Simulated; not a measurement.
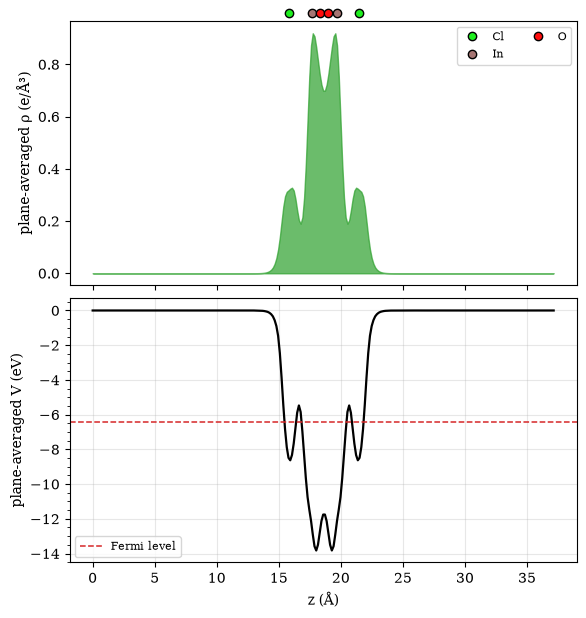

*InClO (slab). Plane average of the electrostatic potential (local pseudopotential plus Hartree) felt by an electron and of the valence charge density (pseudo) across the slab. Circles mark the heights of the atoms.*

Changed on purpose from its base cell (strain along x +0.020, atoms relaxed).

Method: DFT PBE+D3(BJ), scalar-relativistic, plane waves, PAW.

Input

```
crystal:
  lattice:
    - [3.6266115278, 0.0, 0.0]
    - [0.0, 4.1133697963, 0.0]
    - [0.0, 0.0, 37.2855104553]
  atoms:
    - { symbol: Cl, position: [0.0, 0.5, 0.424012343] }
    - { symbol: In, position: [0.5, 0.5, 0.4728031166] }
    - { symbol: O, position: [0.5, 0.0, 0.4900443296] }
    - { symbol: O, position: [0.0, 0.5, 0.5099556704] }
    - { symbol: In, position: [0.0, 0.0, 0.5271968834] }
    - { symbol: Cl, position: [0.5, 0.0, 0.575987657] }
  periodic: [true, true, false]
basis:
  ecutwfc: 420
kpoints:
  mp_grid: { grid: [6, 6, 1] }
  band_path:
    path:
      - [0, 0, 0]
      - [0.5, 0, 0]
      - [0.5, 0.5, 0]
      - [0, 0.5, 0]
      - [0, 0, 0]
      - [0.5, 0.5, 0]
    npoints: 8
hamiltonian:
  xc: pbe
  dispersion: d3bj
scf:
  occupations: { method: gaussian, width: 0.02 }
output:
  forces: true
  stress: true
  eigenvalues: true
  write_density: true
  write_potential: true
  elf: true
  volumetric_format: npy
relax:
  adjacent_minimum: "off"
  f_tol: 0.01
  max_steps: 40
```

Run with:

```sh
dft run input.yaml --threads 2 --pin off --max-ram 6144MiB --backend cpu --events-out ev --progress --plain --runs-dir out
```

The fields are those of the relaxed geometry.

How far above the Fermi level of the calculation is the vacuum level?

Answer. 6.4 eV. The slab has a gap, so where the Fermi level lies in it, or at its edge, is a convention, and this isn't a work function in the metallic sense.

What are the slab's thickness and the vacuum gap?

Answer. The outermost nuclei are 5.6 Å apart, in 6 atomic planes; the rest of the cell's height, 31.7 Å, is vacuum.

The PBE+D3(BJ) relaxation behind this (6 atoms in its input) took 2.3 min of wall time on 2 threads (processor not recorded). The program was a development build.
